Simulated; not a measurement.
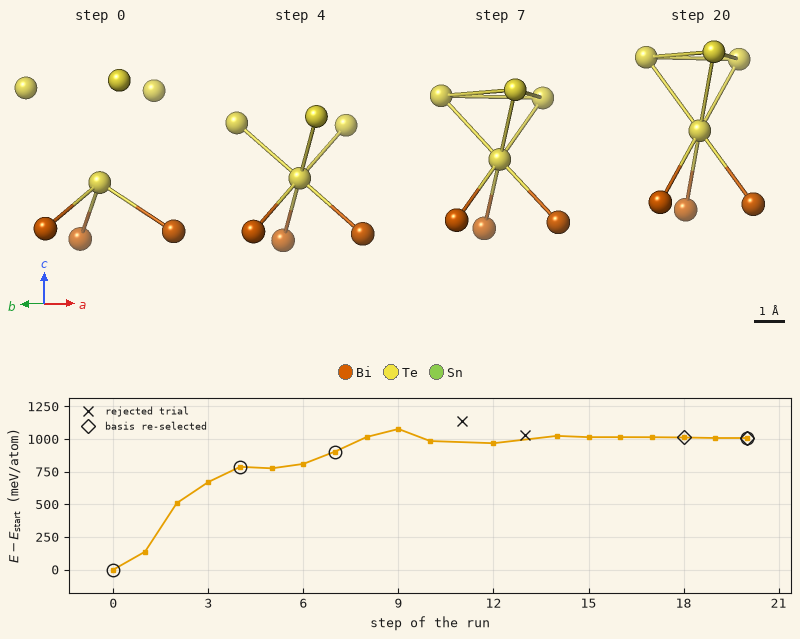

Frames of a relaxation of a crystal of SnBi$_{2}$Te$_{4}$ (set up in R-3m), marked on the history of the run. Style: ball-and-stick. Shown: the atoms within 4.2 Å of the atom that moves most (axes of the conventional cell (3 times the calculation's cell)), from a free direction. Lengths and directions refer to the drawn axes.

The run lets cell and atoms move.

All numbers below come from Kohn-Sham DFT of a periodic cell, PBE, built-in PAW.

Input
```yaml
crystal:
  lattice:
    - [2.2195336706, 1.2814483622, 14.4552913505]
    - [-2.2195336706, 1.2814483622, 14.4552913505]
    - [0.0, -2.5628967244, 14.4552913505]
  atoms:
    - { symbol: Bi, position: [0.42366433, 0.42366433, 0.42366433] }
    - { symbol: Bi, position: [0.57633567, 0.57633567, 0.57633567] }
    - { symbol: Te, position: [0.12938453, 0.12938453, 0.12938453] }
    - { symbol: Te, position: [0.29045702, 0.29045702, 0.29045702] }
    - { symbol: Te, position: [0.70954298, 0.70954298, 0.70954298] }
    - { symbol: Te, position: [0.87061547, 0.87061547, 0.87061547] }
    - { symbol: Sn, position: [0.0, 0.0, 0.0] }
hamiltonian:
  xc: pbe
  pseudopotentials: { kind: paw }
kpoints:
  mp_grid: { grid: [5, 5, 5] }
scf:
  occupations: { method: fermi_dirac, width: 0.05 }
output:
  forces: true
  stress: true
  eigenvalues: true
relax:
  f_tol: 0.01
  max_steps: 40
  cell: { stress_tol: 0.05, p_target: 30.0 }
```

Run as
```bash
dft run input.yaml --threads 4 --pin off --max-ram 11264MiB --backend cpu --events-out ev --progress --plain --runs-dir out
```

Q: What happens along the run?

A: The energy rises by 1008 meV per atom in 16 accepted moves (20 points after the start). With the target pressure of 30 GPa, the enthalpy E + pV changes by −1464 meV per atom. Largest force component: 0.075 eV/Å at the start, 0.0011 eV/Å at the end. The pressure goes from 0.66 to 30.02 GPa. The line search rejected the trial steps at points 11, 13 of the run. At 2 points the geometry stayed and the basis and grid were re-selected for the new cell (energy shift of 2.0 meV per atom at most each time). The largest moves relative to the cell, 0.67 Å, are those of Te atoms. Largest moves by element: Te 0.67 Å, Bi 0.18 Å. Sn stays in place. The volume changes by −37.5 %, with a = b 4.439 → 3.217 Å (−27.5 %), c 43.366 → 51.642 Å (+19.1 %). Near-neighbour distances that change, for instance: Te–Te 4.439 → 3.217 Å, Te–Te 4.126 → 3.119 Å, Bi–Te 3.072 → 3.122 Å. New bonds form, among them: Te–Te (4.13 → 3.12 Å). Among the angles between lasting bonds that change: Bi–Te–Bi 92.5° → 62.0°. The space group stays R-3m (No. 166). From step 0 to 4: Te atoms move most (0.55 Å), volume −32.5 %, energy +787 meV per atom. From step 4 to 7: Bi atoms move most (0.05 Å), volume −3.5 %, energy +117 meV per atom. From step 7 to 20: Te atoms move most (0.04 Å), volume −4.0 %, energy +104 meV per atom.

Cost: the PBE cell relaxation behind this (7 atoms in its input) took 1.9 min on 4 threads of Arm Neoverse V1, with a peak memory of 0.85 GiB. The host was shared with other jobs. The program was a development build.
